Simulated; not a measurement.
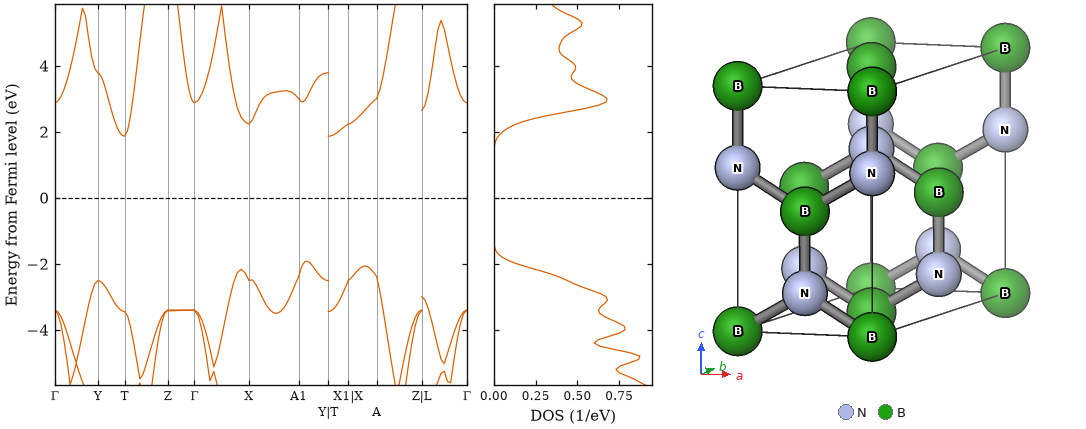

Band structure and density of states, beside the structure. Energies are counted from the Fermi level. The DOS curve is built from the levels of the k mesh with Gaussians 0.55 eV wide, which also blur the band edges; ripples of that width can come from the mesh.

The material is BN, space group Fmm2 (No. 42), 2 atoms in the primitive cell; a = 4.11 Å, b = 2.50 Å, c = 3.71 Å, α = 80.29°, β = 36.85°, γ = 62.86°.

PBE, built-in PAW, no spin polarisation, no spin-orbit coupling, 13×13×13 k mesh, 420 eV cutoff, Fermi-Dirac smearing of 0.05 eV.

What does the band structure say about the gap?

A wide-gap semiconductor or insulator. The gap along this path is 3.79 eV and indirect, from the valence-band top between A1 and Y to the conduction-band bottom at T; the smallest direct gap is 4.57 eV, between Γ and X.

What are the direct gaps at T, X and A1?

The direct gaps are 5.31 eV at T, 4.73 eV at X and 5.40 eV at A1.

LDA, GGA and most meta-GGA functionals understate gaps. The cell is at 3 GPa in this functional. The usual form of BN is layered hexagonal. In reduced coordinates of the cell that was run, Y is (−0.5, −0.5, 0), T is (−1, −0.5, −0.5), Z is (−0.5, 0, −0.5), X is (0, −0.366, −0.366), A1 is (−0.5, −0.699, −0.199), X1 is (−1, −0.634, −0.634), A is (−0.5, −0.301, −0.801) and L is (−0.5, −0.5, −0.5).

The PBE band structure behind this (2 atoms in its input) took 6.1 s of wall time on 2 threads of Intel Xeon at 2.7 GHz, with a peak memory of 0.39 GiB. Command: `dft run input.yaml --threads 2 --pin off --max-ram 5632MiB --backend cpu --events-out ev --progress --plain --runs-dir out`. The host was shared, and the program was a development build.
